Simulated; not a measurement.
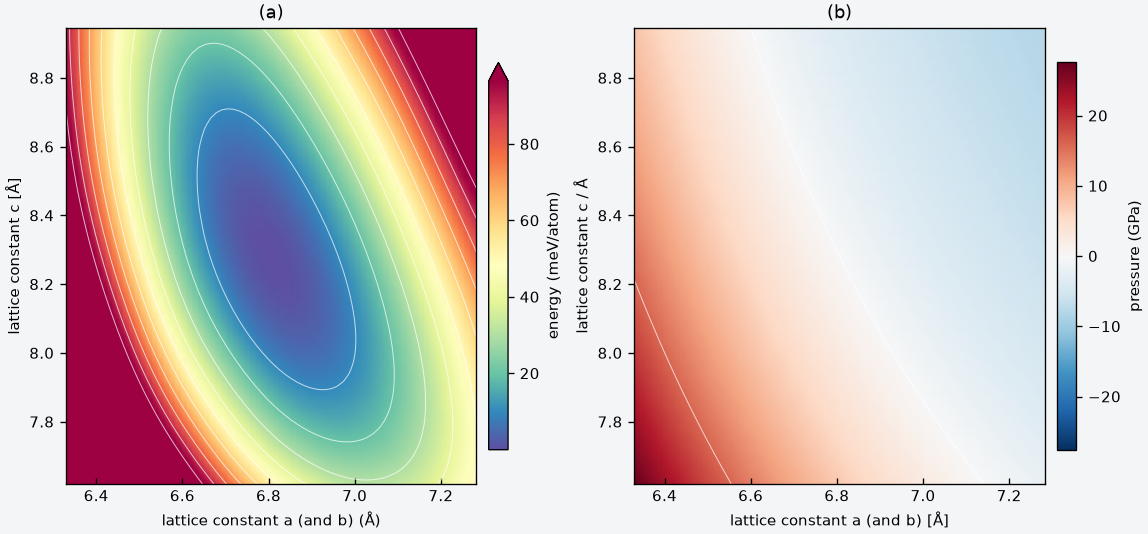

Ag₃SI (R3, No. 146; 5 atoms in the cell). The energy is mapped over the lattice constants a and c of the conventional cell. First axis: lattice constant a (and b). Second axis: lattice constant c. Nothing is relaxed (fractional coordinates fixed). The grid has 7 × 7 points. Points are written as (first, second). Energies are in meV/atom, from the lowest grid point. Theory: DFT PBEsol, scalar-relativistic, plane waves, PAW. Settings: cutoff 420 eV, k-mesh 9×9×9, gaussian smearing 0.05 eV, no spin polarisation.

Panel (a) is the energy; panel (b) is the computed pressure, in GPa.

In the figure: a smooth colour map with a few white contour lines, one colour for all values above the top of the scale. Between grid points the surface is interpolated.

> How does the pressure vary over the map, and what is it at the lowest grid point?

It runs from −7.9 GPa at (7.282 Å, 8.944 Å) to 27.6 GPa at (6.330 Å, 7.619 Å). At the lowest grid point, (6.806 Å, 8.282 Å), it is 0.0 GPa.

The run behind this (5 atoms in its input) took 14 min of wall time on one thread of AMD EPYC 9R45 (Zen 5). Command: `dft run input.yaml --threads 1 --pin off --max-ram 2048MiB --backend cpu --events-out ev --progress --plain --runs-dir out`. The host was shared, so the time is rough. The program was a development build.
